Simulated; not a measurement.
A periodic structure is given below.

```yaml
crystal:
  lattice:
    - [5.44313, 0.00000, 0.00000]
    - [0.00000, 2.72156, -2.72156]
    - [0.00000, 11.34667, 11.34667]
  atoms:
    - { symbol: Zn, position: [0.50000, 0.50000, 0.20018] }
    - { symbol: Zn, position: [0.00000, 0.00000, 0.32011] }
    - { symbol: Zn, position: [0.50000, 0.50000, 0.44004] }
    - { symbol: Zn, position: [0.00000, 0.00000, 0.55996] }
    - { symbol: Zn, position: [0.50000, 0.50000, 0.67989] }
    - { symbol: Zn, position: [0.00000, 0.00000, 0.79982] }
    - { symbol: S, position: [0.75000, 0.00000, 0.44004] }
    - { symbol: S, position: [0.25000, 0.50000, 0.55996] }
    - { symbol: S, position: [0.75000, 0.00000, 0.67989] }
    - { symbol: S, position: [0.25000, 0.50000, 0.79982] }
    - { symbol: S, position: [0.75000, 0.00000, 0.20018] }
    - { symbol: S, position: [0.25000, 0.50000, 0.32011] }
```

### Work out the structure from the coordinates.

The solid is ZnS. The cell has 12 atoms, namely 6 Zn, 6 S. Zn takes three kinds of site: two a cell with three S in a trigonal pyramidal arrangement at 2.36 Å; two a cell with four S in a tetrahedral arrangement at 2.36 Å; two a cell with four S in a tetrahedral arrangement at 2.36 Å. S takes three kinds of site: two a cell with four Zn in a tetrahedral arrangement at 2.36 Å; two a cell with four Zn in a tetrahedral arrangement at 2.36 Å; two a cell with three Zn in a trigonal pyramidal arrangement at 2.36 Å. The contacts within bonding distance build ZnS layers parallel to (001).

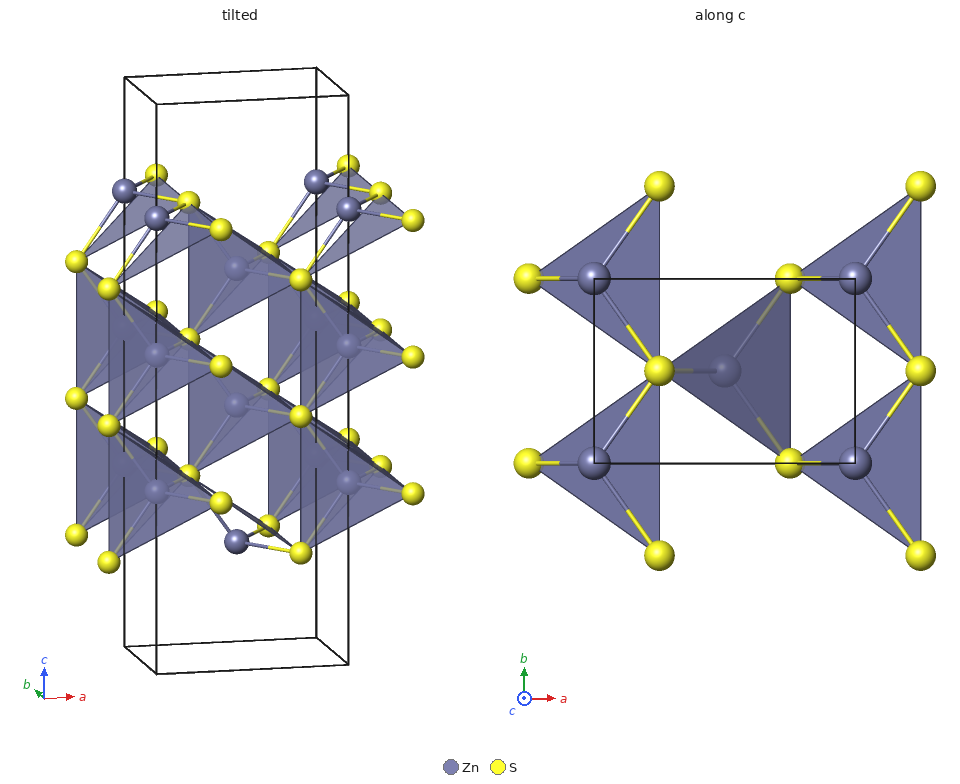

The crystal in a polyhedral representation, seen slightly off an axis and along the c axis. One simulation cell is framed, with atoms on its boundary repeated. A few atoms beyond the faces are included.

The cell started as a structure as deposited in the Crystallography Open Database. The crystal was then opened or pressed together across a cut. It was run through an electronic-structure code as a DFT input.

At this level of theory the cell isn't at rest (force components up to 1.2 eV/Å), so its distances can differ from those at equilibrium, the more so the softer the solid.

Run time: the PBE single point behind this (12 atoms in its input) took 35 s on 2 threads of Arm Neoverse V2, with a peak memory of 0.75 GiB. Launch command: `dft run input.yaml --threads 2 --pin off --max-ram 5120MiB --backend cpu --events-out ev --progress --plain --runs-dir out`. The host was shared with other jobs. The program was a development build.
